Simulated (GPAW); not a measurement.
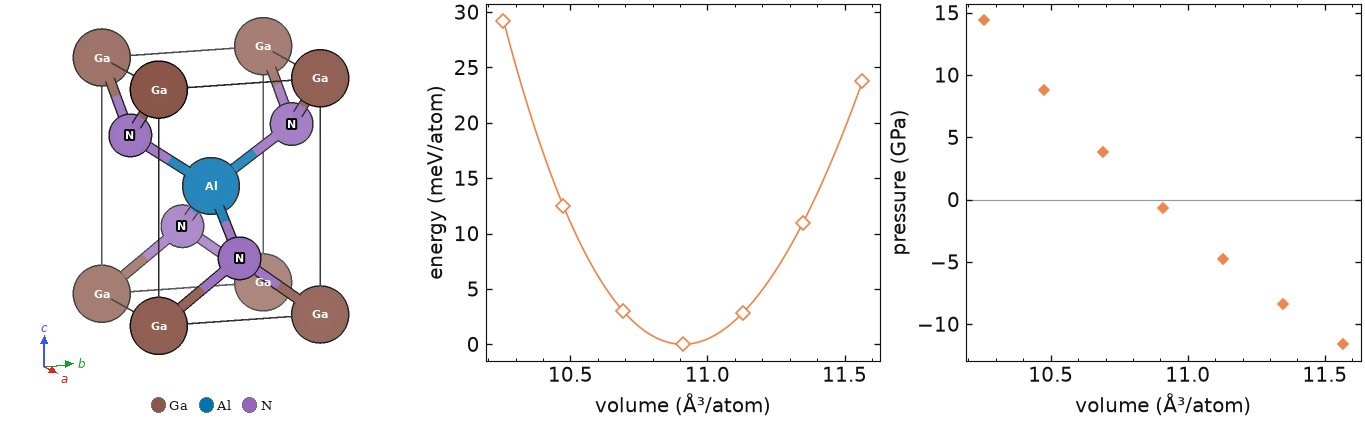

The picture above shows the energy and pressure against volume for AlGaN₂, space group P-4m2 (No. 115). The conventional cell is drawn beside the plot.

Cell as given: a = 3.141 Å, b = 3.141 Å, c = 4.424 Å, α = 90.00°, β = 90.00°, γ = 90.00°; 4 atoms.

Calculation (GPAW 26.7.0): PAW DFT in plane waves, on a grid or in atomic orbitals, no spin polarisation; energies at scaled volumes of the given cell, shape and fractions fixed, counted from the fit's minimum, third-order Birch-Murnaghan fit. Level: LDA.

k mesh 7×7×5; occupations Fermi–Dirac; smearing width 0.05 eV; potentials GPAW PAW data sets (gpaw data 1.2.1); wave cutoff 800 eV; program settings basis pw.

Q: Give the fitted equation-of-state parameters.

A: A third-order Birch–Murnaghan fit gives V0 = 10.91 Å³/atom, B0 = 214 GPa and B′ = 4.3.

Q: How does the pressure vary with volume?

A: It falls from 14.38 GPa at volume 10.26 Å³/atom to −11.64 GPa at 11.56 Å³/atom, and changes sign near 10.88 Å³/atom.

Limits of the calculation: the atomic fractions, and in a volume scan the shape, are frozen while scaling, which makes layered, chain and framework solids too stiff.

The computed values:

| volume (Å³/atom) | energy (meV/atom) | pressure (GPa) |
| --- | --- | --- |
| 10.26 | 29.20 | 14.38 |
| 10.47 | 12.52 | 8.80 |
| 10.69 | 2.98 | 3.80 |
| 10.91 | −0.02 | −0.70 |
| 11.13 | 2.86 | −4.75 |
| 11.35 | 10.92 | −8.38 |
| 11.56 | 23.74 | −11.64 |

The LDA equation of state behind this (4 atoms in its input) took 79 s of wall time on one thread of Intel Xeon 6975P-C (Granite Rapids). The host was shared with other jobs.
